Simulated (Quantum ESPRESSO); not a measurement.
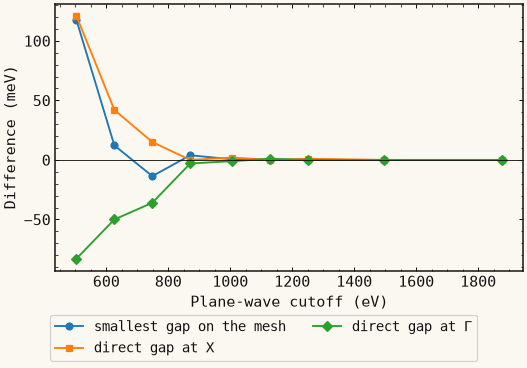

Gaps of CaO, space group P1 (No. 1), 2 atoms in the cell, atoms moved at random, drawn with an rms of 0.1 Å (a = 3.40 Å, b = 3.40 Å, c = 3.40 Å, α = 60.00°, β = 60.00°, γ = 60.00°) as the plane-wave cutoff is raised, all else fixed. The plot shows differences from the last run. In reduced coordinates of the cell that was run, X is (0.5, 0, 0.5). Method: PBE, PseudoDojo 0.4 FR PBE stringent, spin-orbit coupling, no magnetisation, 4×4×4 k mesh, Methfessel-Paxton smearing of 0.05 eV (Quantum ESPRESSO).

**How well are these gaps converged with the plane-wave cutoff?**

The smallest gap on the mesh starts +118 meV from the last run and stays within 10 meV of it from 870.8 eV on. The direct gap at X starts +121 meV from the last run and stays within 10 meV of it from 870.8 eV on. The direct gap at Γ starts −83 meV from the last run and stays within 10 meV of it from 870.8 eV on.

```csv
plane-wave cutoff,smallest gap on the mesh (eV),direct gap at X (eV),direct gap at Γ (eV)
503.4 eV,3.843,4.336,4.685
625.9 eV,3.738,4.257,4.718
748.3 eV,3.712,4.230,4.732
870.8 eV,3.729,4.215,4.765
1007 eV,3.726,4.217,4.767
1129 eV,3.726,4.215,4.769
1252 eV,3.726,4.216,4.768
1497 eV,3.726,4.215,4.768
1878 eV,3.726,4.215,4.768
```

The k mesh is coarse (spacing up to 0.57 Å⁻¹), so the values aren't converged. LDA, GGA and most meta-GGA functionals understate gaps. The cell is a database's computed one.

Run times: 9 timed runs behind this (PBE single point with spin-orbit coupling; inputs of 2 atoms) took 21 s to 3.3 min of wall time each (median 74 s), on one thread of Intel Xeon Platinum 8259CL (Skylake/Cascade Lake). Launch command: `OMP_NUM_THREADS=1 pw.x -in pw.in > pw.out`. The hosts were shared with other jobs. The version of Quantum ESPRESSO was 7.5.
